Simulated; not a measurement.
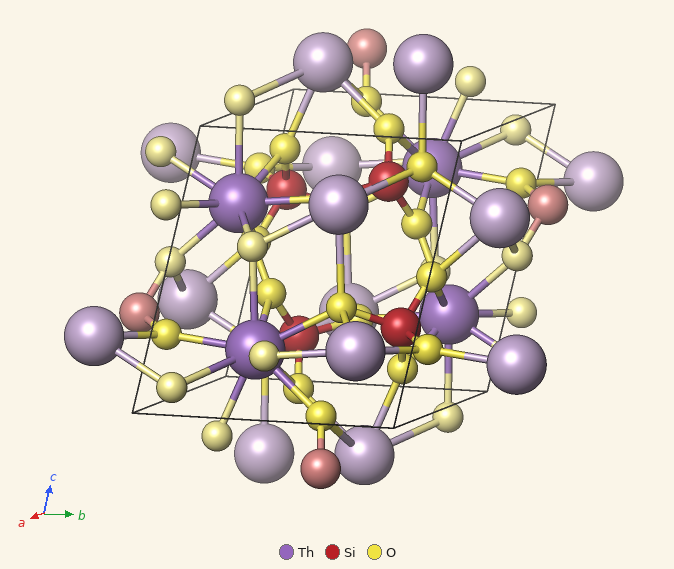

A ball-and-stick rendering, viewed slightly off an axis. The wireframe shows the conventional unit cell. The bonded neighbours beyond the faces are included, in fainter colours.

ThSiO4, space group P2_1/c (No. 14), a = 6.551 Å, b = 7.023 Å, c = 8.140 Å, α = 90.00°, β = 125.70°, γ = 90.00°. Provenance: a structure as deposited in the Crystallography Open Database. Earlier steps of the study may have refined or changed the cell and positions. The program was used for an electronic-structure calculation on it.

This one geometry was computed with an electronic-structure code (DFT, plane waves, PAW) at four levels of theory: LDA, r2SCAN, PBEsol and PBE with spin-orbit coupling.

Which level gives the highest pressure at this volume, and what does that say about its equilibrium volume?

Answer. Highest: PBE with spin-orbit coupling (-0.1 GPa), which points to the largest equilibrium volume. Lowest, with the smallest volume: LDA (-9.7 GPa). Levels within 0.5 GPa of each other can't be told apart.

How does the band gap change with the level of theory?

Answer. PBE with spin-orbit coupling: a gap of 4.67 eV on the k-mesh; LDA: a gap of 4.68 eV on the k-mesh; PBEsol: a gap of 4.69 eV on the k-mesh; r2SCAN: a gap of 5.31 eV on the k-mesh.

Collect the results in a table.

Answer.
| level | cutoff (eV) | k-mesh of the run's cell | gap (eV) | pressure (GPa) |
| --- | --- | --- | --- | --- |
| LDA | 420 | 4×4×4 | 4.68 | -9.7 |
| r2SCAN | 500 | 4×4×4 | 5.31 | -3.9 |
| PBEsol | 420 | 4×4×4 | 4.69 | -5.2 |
| PBE with spin-orbit coupling | 420 | 4×4×4 | 4.67 | -0.1 |

Gaps are taken on the k-mesh, the band path or extra points of each run.

Wall time of the runs with 24 atoms in the input: LDA single point, 25 s; PBEsol single point, 26 s; r2SCAN single point, 53 s; PBE single point with spin-orbit coupling, 5.5 min. They ran on 8 threads of Arm Neoverse N1. Launch command: `dft run input.yaml --threads 8 --pin off --max-ram 14336MiB --backend cpu --events-out ev --progress --plain --runs-dir out`. The times give a sense of scale, and aren't a controlled comparison. The hosts were shared, and the program was a development build.
